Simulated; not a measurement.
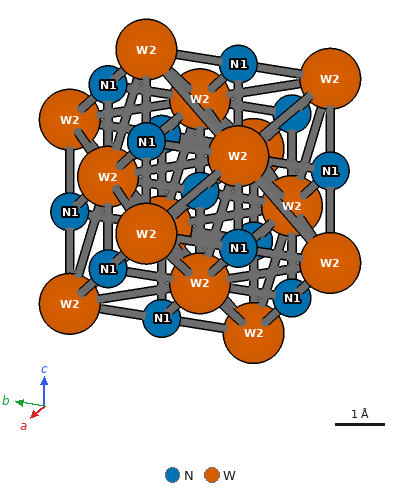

Fig. 1: The input geometry of run A (ball-and-stick view of the cell 4 times as large as that of the calculation, set on its symmetry axes, seen at an oblique angle; atoms are numbered from 1 in the order of the input).

**WN: a failed or faulty run and its cure**

System: WN (Fm-3m, 2 atoms in the cell).
Method of run A: DFT, PBE, plane waves, PAW.

The structure derives from an entry of the Crystallography Open Database. Text and figures count atoms from 1; the logs count them from 0 in places.

### Input file, run A
```yaml
crystal:
  lattice:
    - [0.0, 2.053369, 2.053369]
    - [2.053369, 0.0, 2.053369]
    - [2.053369, 2.053369, 0.0]
  atoms:
    - { symbol: "N", position: [0.5, 0.5, 0.5] }
    - { symbol: W, position: [0.0, 0.0, 0.0] }
  symmetry: { tolerance: 0.0003 }
kpoints:
  mp_grid: { grid: [7, 7, 7], shift: [0, 0, 0] }
magnetization:
  spin_polarized: false
scf:
  occupations: { method: fermi_dirac }
  max_iter: 75
hamiltonian:
  pseudopotentials: { kind: paw }
  xc: pbe
basis:
  ecutwfc: "400 K"
output:
  forces: true
  stress: true
  eigenvalues: true
```

Launched with:
```bash
dft run input.yaml --threads 1 --pin off --max-ram 2560MiB --backend cpu --events-out ev --progress --plain --runs-dir out
```

Hardware: 1 thread of AMD EPYC (Zen 5), 128 GiB of memory available, shared host.

### Output (run A)
```
Error: inconsistent input (basis.ecutwfc, kpoints): the smallest per-k basis holds n_pw = 0 plane waves (k-point 1, counted from 0 among those solved) but the deck needs at least 11 band(s) per channel, and no run solves more bands than the smallest per-k basis has plane waves; raise basis.ecutwfc until the smallest per-k basis, which caps the automatic band count, holds at least 11 plane waves
```

Question: Diagnose this run and give a change of the input that cures it.

Answer: A setting was made wrong on purpose: a cutoff in the wrong unit (`basis.ecutwfc`). The program refused the input: “inconsistent input (basis.ecutwfc, kpoints): the smallest per-k basis holds n_pw = 0 plane waves (k-point 1, counted from 0 among those solved) but the deck needs at least 11 band(s) per channel, and no run solves more bands than the smallest per-k basis has plane waves …”

A run of the same system that converges differs from this input as follows (lines with − go, lines with + come):
```diff
-  max_iter: 75
-  ecutwfc: "400 K"
+  ecutwfc: 420
```

### Output, shortened to warnings, some set-up lines, iterations and results (run B)
```
Basis set: ecut = 420 eV, 331 PW (Γ), exchange–correlation on 40×40×40 points (8 copies of the dense FFT grid, shifted against one another)
Symmetry: 48 space group operations
k-points: 20 of 343
Initial density: superposition of atomic densities (neutral atoms: chi_scale 0, normalization atom), corrected by the library's trained network
[...]
SCF iter   1: F=—  HF=-10767.394698 eV  |F-HF|=—  |Δ(HF+E_count)|=         —  Δρ=5.43e-3  dr2=4.45e-3  ethr=1.77e-3  ⟨swp⟩=5.0  Hψ=1345  notcnv=0
SCF iter   2: F=—  HF=-10767.394370 eV  |F-HF|=—  |Δ(HF+E_count)|=   3.28e-4  Δρ=2.42e-3  dr2=7.70e-4  ethr=2.34e-5  ⟨swp⟩=1.8  Hψ=476  notcnv=0
SCF iter   3: F=—  HF=-10767.394387 eV  |F-HF|=—  |Δ(HF+E_count)|=   1.75e-5  Δρ=3.05e-4  dr2=5.92e-6  ethr=4.05e-6  ⟨swp⟩=2.2  Hψ=367  notcnv=0
SCF iter   4: F=—  HF=-10767.394385 eV  |F-HF|=—  |Δ(HF+E_count)|=   2.19e-6  Δρ=5.60e-5  dr2=3.34e-7  ethr=3.11e-8  ⟨swp⟩=2.0  Hψ=471  notcnv=0
SCF iter   5: F=-10767.394385 eV  HF=-10767.394385 eV  |F-HF|=2.22e-9  |Δ(HF+E_count)|=   4.40e-8  Δρ=7.40e-6  dr2=5.27e-9  ethr=1.76e-9  ⟨swp⟩=2.9  Hψ=468  notcnv=0
SCF iter   6: F=-10767.394385 eV  HF=-10767.394385 eV  |F-HF|=9.46e-11  |Δ(HF+E_count)|=  9.70e-10  Δρ=1.03e-6  dr2=1.27e-10  ethr=2.77e-11  ⟨swp⟩=1.7  Hψ=898  notcnv=0
SCF 1 converged in 6 iterations: F = -10767.394385 eV  dr2 = 1.27e-10
SCF converged after 6 iterations
Free energy (F): -10767.394385 eV
Harris-Foulkes:  -10767.394385 eV  (|F-HF|=9.46e-11)
Internal energy: -10767.365745 eV  (E = F + TS)
E sigma→0 (E₀):  -10767.380065 eV
Entropy (-TS):   -0.028640 eV (-14.320 meV/atom)
Fermi energy:    27.583064 eV
--- Per-component energies (eV) ---
  E_band       = 34.662368
  E_kinetic    = 601.754584
  E_local      = -551.917523  (includes V_loc(G=0)·N_el)
  E_nonlocal   = 47.901471
  E_hartree    = 202.866004
  E_xc         = -332.368078
  E_vxc        = -322.412668  (∫ρ·V_xc dr)
  E_paw        = -8691.723003  (= ΣΔE_a)
  E_vpaw       = -146.395865  (= ΣTr[D̂ρ^β])
  E_aug_tail   = 0.000060  (compensation charges beyond the density's cutoff)
  E_ewald      = -2043.879261
  E_smearing   = -0.028640  (= −TS)
  E_closure    = 0.000000  (closes the sum)
  Σ components = -10767.394385   (vs F -10767.394385, Δ=0.00e0)
--- Forces (eV/Å), atoms counted from 1 ---
  atom   1  N      0.00000000    -0.00000000    -0.00000000
  atom   2  W     -0.00000000     0.00000000    -0.00000000
  max |Σ_I F_I| component: 1.16e-29 eV/Å
--- Stress (GPa, compression-positive) ---
       91.282572       0.000000       0.000000
        0.000000      91.282572       0.000000
       -0.000000       0.000000      91.282572
  P = ⅓ Tr σ = 91.2826 GPa (912.826 kbar)
```

### The two runs side by side

| quantity | run A | run B |
| --- | --- | --- |
| outcome | refused | converged |
| free energy per atom (eV) | – | −5383.6972 |
| pressure (GPa) | – | 91.28 |
| volume per atom (Å³) | – | 8.66 |
| largest force (eV/Å) | – | 0.000 |
| SCF iterations | – | 6 |
| irreducible k-points | – | 20 |
| plane waves at Γ | – | 331 |

Notes on run B: Spin–orbit coupling is left out, which matters for W. The cell holds an odd number of electrons but the run has no spin polarisation. The cell is under a pressure of 91 GPa at this level, so it is not at its volume of zero pressure.
